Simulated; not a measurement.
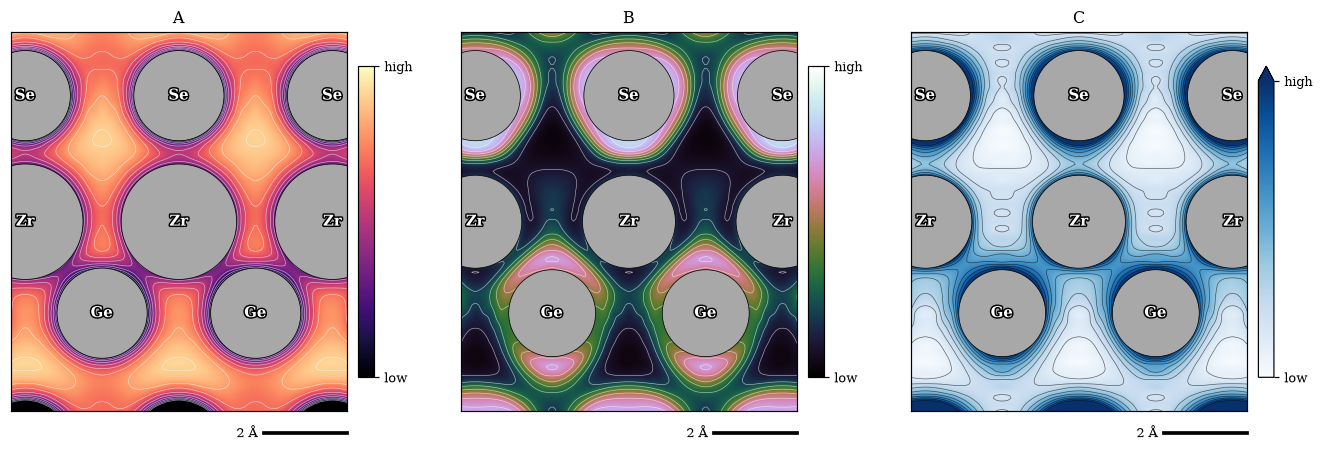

ZrGeSe: 3 fields on the (100) plane of the conventional cell, with unlabelled colour scales. Grey discs cover the atomic cores.

Space group P4/nmm; changed on purpose from its base cell (strain along c alone, the other axes held, atoms relaxed: +1.5 %).

Method: DFT PBEsol, scalar-relativistic, plane waves, PAW.

> The panels show electron localisation function, electrostatic potential energy of an electron and valence pseudo-density in some order. Assign them.

Panel A: electrostatic potential energy of an electron (low next to the atoms, rising into the space between them). Panel B: electron localisation function. Panel C: valence pseudo-density. From the grid: Zr–Ge (2.86 Å): the density is about 0.28 e/Å³ at the midpoint; the ELF peaks at about 0.60 in the valence shell of Ge, 1.2 Å from its nucleus, and is about 0.40 at the midpoint. Zr–Se (3.02 Å): ρ at the midpoint is about 0.22 e/Å³; the ELF is about 0.40 at the midpoint.

The PBEsol relaxation behind this (6 atoms in its input) took 90 s on one thread of AMD EPYC 7R43 (Zen 3), with a peak memory of 0.65 GiB. The host was shared with other jobs. The program was a development build.
